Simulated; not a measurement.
GaN: several calculations on one system

**1. Vibrations**

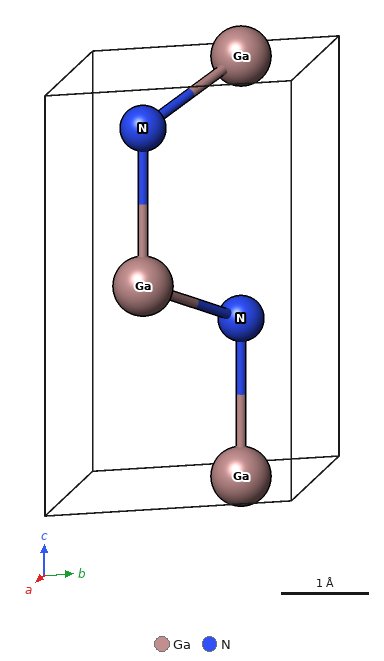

Phonons of crystalline GaN relaxed at 35 GPa, space group P6₃mc (No. 186), at the zone centre. Style: ball-and-stick. Shown: the cell of the calculation, slightly off an axis.

Computed with DFT LDA, scalar-relativistic, plane waves, PAW. (plane-wave cutoff 420 eV; k-point mesh 12 × 12 × 6; occupations fixed; target pressure 35 GPa; no spin polarisation)

Frequencies are those without the non-analytic (LO–TO) term.

List the optical modes.

Answer. The calculation's cell holds 4 atoms, so there are 9 optical modes, in 6 levels. The optical modes span 2E₂ + 2B₁ + A₁ + E₁. No level is unstable.

| level | symmetry | frequency (cm⁻¹) | activity |
| --- | --- | --- | --- |
| 1 | E₂ | 125 | Raman-active |
| 2 | B₁ | 380 | silent |
| 3 | A₁ | 659 | infrared- and Raman-active |
| 4 | E₁ | 676 | infrared- and Raman-active |
| 5 | E₂ | 695 | Raman-active |
| 6 | B₁ | 827 | silent |

The modes drawn as arrows (one member of each degenerate set):

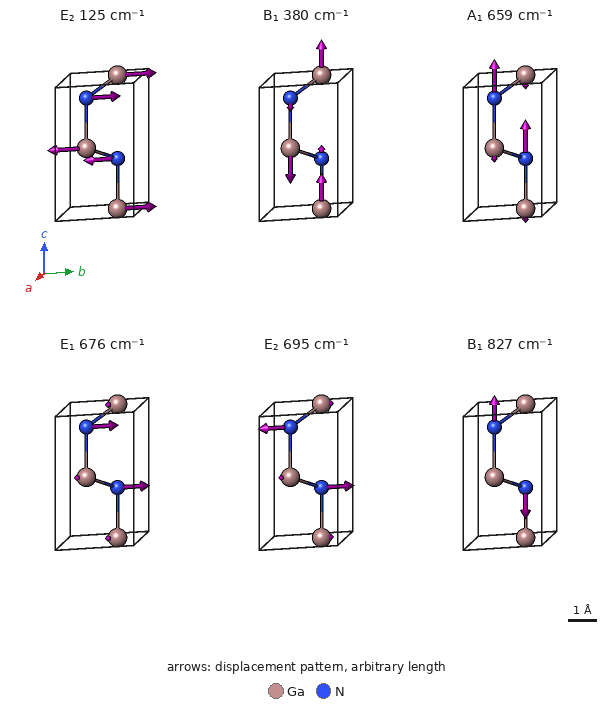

**2. Vibrations**

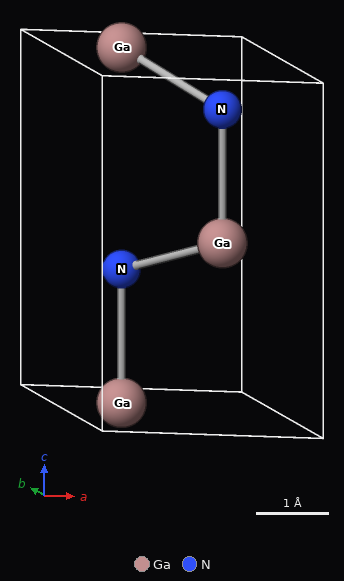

Normal modes of solid GaN relaxed at 7 GPa, space group P6₃mc (No. 186), at the zone centre. A ball-and-stick model of the cell of the calculation, seen slightly off an axis.

Computed with DFT LDA, scalar-relativistic, plane waves, PAW. Set-up: plane-wave cutoff 420 eV; k-point mesh 12 × 12 × 6; occupations fixed; target pressure 7 GPa; no spin polarisation.

Frequencies are those without the non-analytic (LO–TO) term.

**Give the spectrum at this point.**

The calculation's cell holds 4 atoms, so there are 9 optical modes, in 6 levels. The optical modes span 2E₂ + 2B₁ + A₁ + E₁. No level is unstable.

```json
{"level": "1", "symmetry": "E₂", "frequency (cm⁻¹)": "138", "activity": "Raman-active"}
{"level": "2", "symmetry": "B₁", "frequency (cm⁻¹)": "347", "activity": "silent"}
{"level": "3", "symmetry": "A₁", "frequency (cm⁻¹)": "567", "activity": "infrared- and Raman-active"}
{"level": "4", "symmetry": "E₁", "frequency (cm⁻¹)": "588", "activity": "infrared- and Raman-active"}
{"level": "5", "symmetry": "E₂", "frequency (cm⁻¹)": "599", "activity": "Raman-active"}
{"level": "6", "symmetry": "B₁", "frequency (cm⁻¹)": "728", "activity": "silent"}
```

The displacement patterns (one member of each degenerate set):

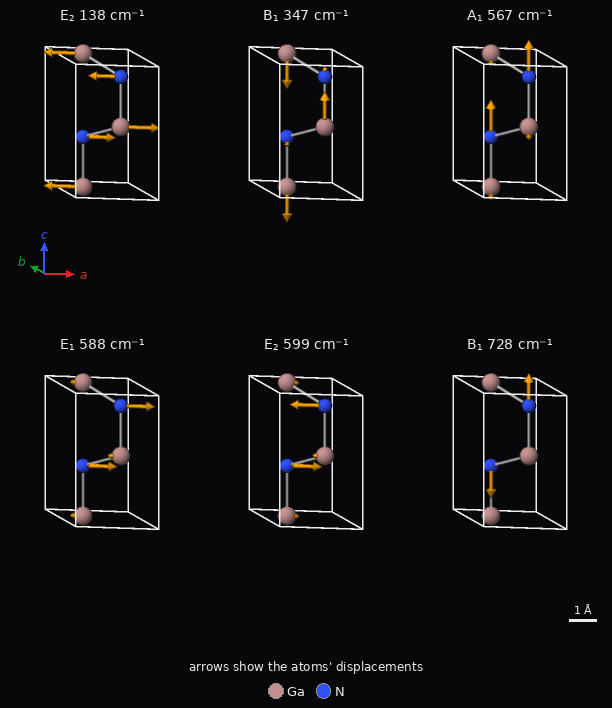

**3. One mode**

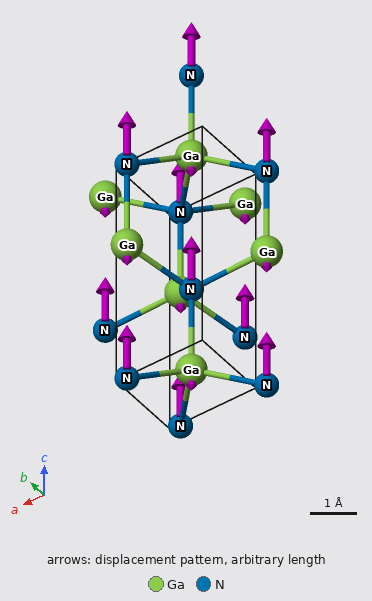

One vibrational mode of a crystal of GaN relaxed at 18 GPa at the zone centre. The purple arrows give the relative displacements of the atoms. Style: ball-and-stick. Shown: the cell of the calculation, from a free direction.

All numbers below come from DFT LDA, scalar-relativistic, plane waves, PAW. Settings: plane-wave cutoff 420 eV; k-point mesh 12 × 12 × 6; occupations fixed; target pressure 18 GPa; no spin polarisation.

Frequencies are those without the non-analytic (LO–TO) term.

> What mode is this, and where does it lie in the spectrum?

This is the A₁ mode at 606 cm⁻¹, optical level 3 of 6, counted from below, infrared- and Raman-active by symmetry. The N sublattice moves against the Ga sublattice, along c; it stretches short Ga–N bonds (1.88 Å); the kinetic energy is shared as N 83 %, Ga 17 %. Its infrared intensity is 28 (D/Å)²/amu.

Run times: 3 timed runs behind this (LDA phonon) took 4.8 to 5.1 min of wall time each, on one thread of Arm Neoverse V1. Launch command: `dft run input.yaml --threads 1 --pin off --max-ram 3072MiB --backend cpu --events-out ev --progress --plain --runs-dir out`. The hosts were shared, and the program was a development build.
